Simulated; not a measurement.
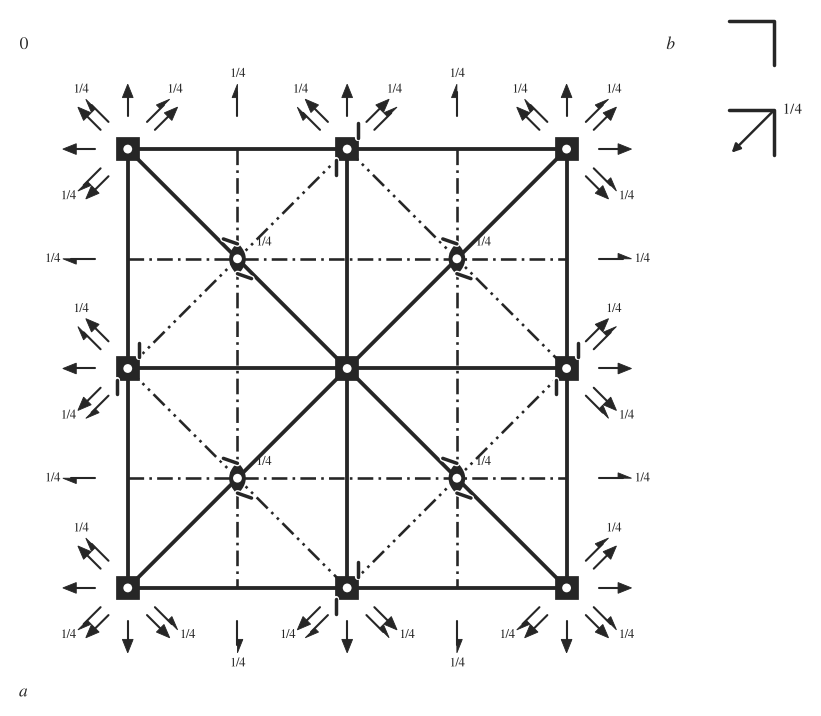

Symmetry elements of a space group, projected down c, computed from the operations of a computed or model structure of composition Cd2Hg.

Symbols follow the International Tables: origin at the upper left, the third axis towards the viewer; heavy, dashed, dotted, dash-dotted and dash-dot-dot lines are mirror, in-plane glide, out-of-plane glide, diagonal (n; with arrows d) and double (e) glide planes seen edge on; arrows at the rim are 2 (full head) and 2₁ (half head) axes in the plane; the corner sign is a plane parallel to the page; fractions are heights. Handed screw axes carry their printed symbol instead of tails.

Question: Identify the space group.

Answer: I4/mmm, No. 139; body-centred tetragonal, point group 4/mmm, 32 general positions a cell.

Question: List the elements shown.

Answer: 4₂ axes along c at (0, 1/2), (1/2, 0); 4 axes along c at (0, 0), (1/2, 1/2); 2₁ axes along c at (1/4, 1/4), (1/4, 3/4), (3/4, 1/4), (3/4, 3/4); inversion centres at (0, 0), (0, 1/2), (1/4, 1/4; c height 1/4), (1/4, 3/4; c height 1/4), (1/2, 0), (1/2, 1/2), (3/4, 1/4; c height 1/4), (3/4, 3/4; c height 1/4); mirror planes holding c and [1 1 0] or [−1 1 0]; e glide planes holding c and [1 1 0] or [−1 1 0]; mirror planes normal to a, at x = 0, 1/2; n glide planes normal to a, at x = 1/4, 3/4; mirror planes normal to b, at y = 0, 1/2; n glide planes normal to b, at y = 1/4, 3/4; a mirror plane normal to c at height 0; an n glide plane normal to c at height 1/4; 2 axes along [1 1 0] at heights 0, 1/4; 2 axes along [−1 1 0] at heights 0, 1/4; 2 axes along a at height 0; 2 axes along b at height 0; 2₁ axes along [1 1 0] at heights 0, 1/4; 2₁ axes along [−1 1 0] at heights 0, 1/4; 2₁ axes along a at height 1/4; 2₁ axes along b at height 1/4. Heights repeat every half period; positions are (a, b) fractions, modulo 1.

Cost: a run of the PBE cell relaxation behind this (3 atoms in its input) took 3.4 min on one thread (processor not recorded). The program was a development build.
